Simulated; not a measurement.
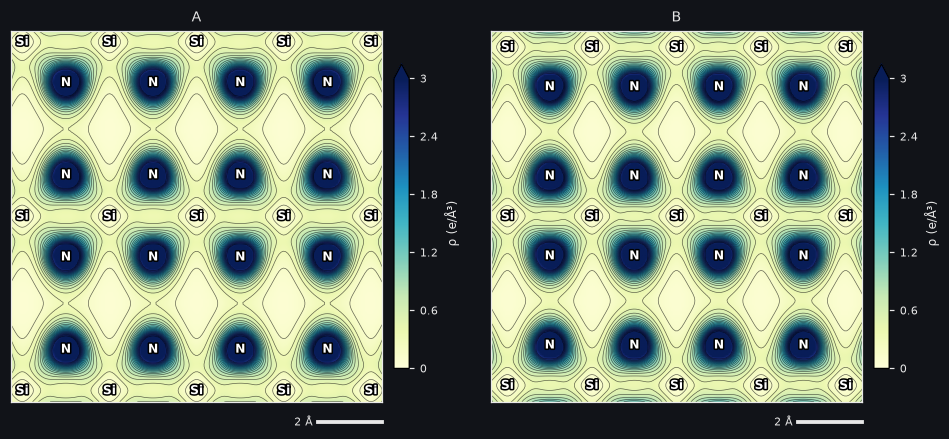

Si3N4. The valence charge density (pseudo) of two cells that differ in size, on the (101) plane of each (indices in the axes of the calculation cell), at one length scale and on one colour scale; one has 7.4 and the other 8.1 Å³ an atom.

Space group Fd-3m.

Method: DFT PBE, scalar-relativistic, plane waves, PAW.

Core electrons are frozen (PAW), and the valence fields are smoothed inside the atomic spheres.

The larger cell:

```cif
data_structure
_symmetry_space_group_name_H-M 'P 1'
_symmetry_Int_Tables_number 1
_cell_length_a 5.4281
_cell_length_b 5.4281
_cell_length_c 5.4281
_cell_angle_alpha 60.000
_cell_angle_beta 60.000
_cell_angle_gamma 60.000
_cell_volume 113.09
loop_
_atom_site_label
_atom_site_type_symbol
_atom_site_fract_x
_atom_site_fract_y
_atom_site_fract_z
_atom_site_occupancy
Si1 Si 0.12500 0.12500 0.12500 1
Si2 Si 0.62500 0.12500 0.12500 1
Si3 Si 0.12500 0.12500 0.62500 1
Si4 Si 0.12500 0.62500 0.12500 1
Si5 Si 0.50000 0.50000 0.50000 1
Si6 Si 0.75000 0.75000 0.75000 1
N1 N 0.88222 0.88222 0.88222 1
N2 N 0.89666 0.36778 0.36778 1
N3 N 0.88222 0.88222 0.35334 1
N4 N 0.36778 0.89666 0.36778 1
N5 N 0.35334 0.88222 0.88222 1
N6 N 0.36778 0.36778 0.36778 1
N7 N 0.88222 0.35334 0.88222 1
N8 N 0.36778 0.36778 0.89666 1
```

The smaller cell: a = 5.265 Å, b = 5.265 Å, c = 5.265 Å, α = 60.00°, β = 60.00°, γ = 60.00°.

> Which is the denser cell? Describe the effect of the change.

Panel B is the smaller cell, by 9 % in volume. From the larger cell to the smaller, one Si–N contact goes from 1.87 to 1.81 Å, and the density at its midpoint from 0.87 to 0.95 e/Å³; the pressure goes from 14 to 52 GPa; the Kohn–Sham gap goes from 3.5 eV to 3.9 eV.

Time and hardware: of two timed runs behind this (PBE relaxation; inputs of 14 atoms), the shorter needed 2.1 s of wall time and the longer 2.9 s, on 8 threads of Intel Xeon Platinum 8488C (Sapphire Rapids). Launch command: `dft run input.yaml --threads 8 --pin off --max-ram 32768MiB --backend cpu --events-out ev --progress --plain --runs-dir out`. The hosts were shared, so the times are rough. The program was a development build.
